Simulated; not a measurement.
The calculation's input:

```
crystal:
  lattice:
    - [-1.6175102401, 1.6175102401, 1.6175102401]
    - [1.6175102401, -1.6175102401, 1.6175102401]
    - [3.2350204801, 3.2350204801, 0.0]
  atoms:
    - { symbol: Al, position: [0.0781637664, -0.0781637664, 0.0] }
    - { symbol: Al, position: [0.4218362336, 0.5781637664, 0.5] }
basis:
  ecutwfc: 420
kpoints:
  mp_grid: { grid: [20, 20, 12] }
hamiltonian:
  xc: pbe
scf:
  occupations: { method: gaussian, width: 0.15 }
output:
  forces: true
  stress: true
  eigenvalues: true
  write_density: true
  write_potential: true
  elf: true
  volumetric_format: npy
```

Launched as:

```sh
dft run input.yaml --threads 1 --pin off --max-ram 2048MiB --backend cpu --events-out ev --progress --plain --runs-dir out
```

Below, planes, directions and counts refer to the conventional cell (a = 3.24 Å, b = 4.58 Å, c = 4.58 Å, α = 90.00°, β = 90.00°, γ = 90.00°).

Space group Cmcm; a structure from a database of computed crystals, not necessarily the ambient phase; changed on purpose from its base cell (mode 1 frozen in at -0.358 Å, equal normal strain along x and y +0.0000).

All numbers below come from DFT PBE, scalar-relativistic, plane waves, PAW.

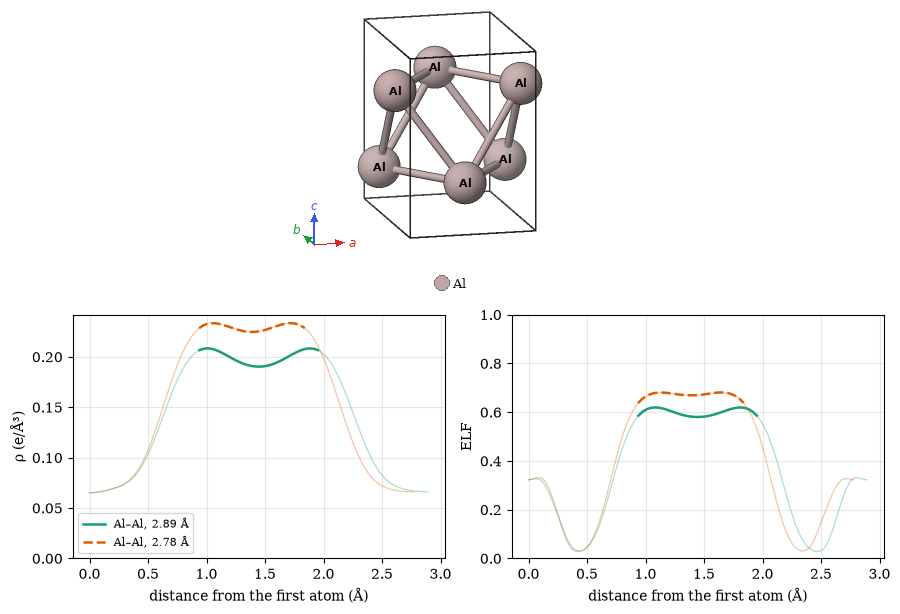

Al. Valence charge density (pseudo) and ELF along straight lines between neighbouring atoms. Thin, pale parts lie inside the atomic spheres. The structure is drawn too.

The density is the valence pseudo-density of a PAW calculation; it isn't the true density close to the nuclei.

Question: Compare the contacts.

Answer: Al–Al (2.89 Å): ρ at the midpoint is about 0.19 e/Å³; the ELF peaks at about 0.60 between the atoms.
Al–Al (2.78 Å): the density is about 0.22 e/Å³ at the midpoint; the ELF peaks at about 0.70 between the atoms.

Run time: the PBE single point behind this (2 atoms in its input) needed 9.1 s (wall time) on one thread of Intel Xeon Platinum 8488C (Sapphire Rapids), with a peak memory of 0.53 GiB. The host was shared, and the program was a development build.
